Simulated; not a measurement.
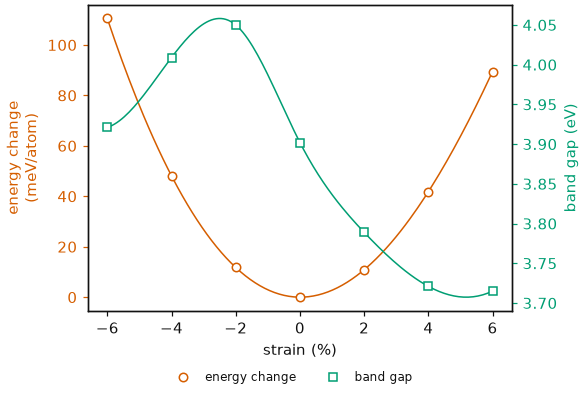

Calculation: energy, stress and cell of a relaxed crystal along a series of strains, atoms and what the cell freedom names relaxed within the symmetry; plane waves with PAW datasets, Γ-centred k mesh; energies extrapolated to zero smearing. Level: PBE, no spin polarisation.

```tsv
setting	value
wave cutoff	420 eV
k mesh	6×6×8
occupations	Gaussian
smearing width	0.02 eV
strain kind	biaxial in the ab plane
cell freedom	length and tilt of c free
```

Cell as given: a = 4.880 Å, b = 4.880 Å, c = 3.238 Å, α = 90.00°, β = 90.00°, γ = 90.00°; 6 atoms.

Caption: Energy change and band gap against strain for HfO₂, space group P4_2/mnm (No. 136).

The energy rises on both sides of the starting structure, which is therefore the lowest of these points. The energy change is 110 meV/atom at strain −6 % and 89 meV/atom at 6 %; the lowest computed point is at strain 0 % (0 meV/atom). The band gap stays open and runs from 3.921 eV at strain −6 % to 3.715 eV at 6 %, with its largest value, 4.050 eV, at −2 %.

One of the inputs:
```
crystal:
  lattice:
    - [4.8803693806, 0.0, 0.0]
    - [0.0, 4.8803693806, 0.0]
    - [0.0, 0.0, 3.2376812158]
  atoms:
    - { symbol: Hf, position: [0.0, 0.0, 0.0] }
    - { symbol: Hf, position: [0.5, 0.5, 0.5] }
    - { symbol: O, position: [0.1948153545, 0.8051846455, 0.5] }
    - { symbol: O, position: [0.3051846455, 0.3051846455, 0.0] }
    - { symbol: O, position: [0.6948153545, 0.6948153545, 0.0] }
    - { symbol: O, position: [0.8051846455, 0.1948153545, 0.5] }
basis:
  ecutwfc: 420
kpoints:
  mp_grid: { grid: [6, 6, 8] }
hamiltonian:
  xc: pbe
scf:
  occupations: { method: gaussian, width: 0.02 }
output:
  forces: true
  stress: true
  eigenvalues: true
```

Run as:
```bash
dft run input.yaml --threads 1 --pin off --max-ram 2560MiB --backend cpu --events-out ev --progress --plain --runs-dir out
```

Wall times with 6 atoms in the input: PBE single point, 5 s; PBE cell relaxation (6 runs), 22 to 55 s each. They ran on one thread of Intel Xeon 6975P-C (Granite Rapids). This isn't a like-for-like benchmark. The hosts were shared, and the program was a development build.
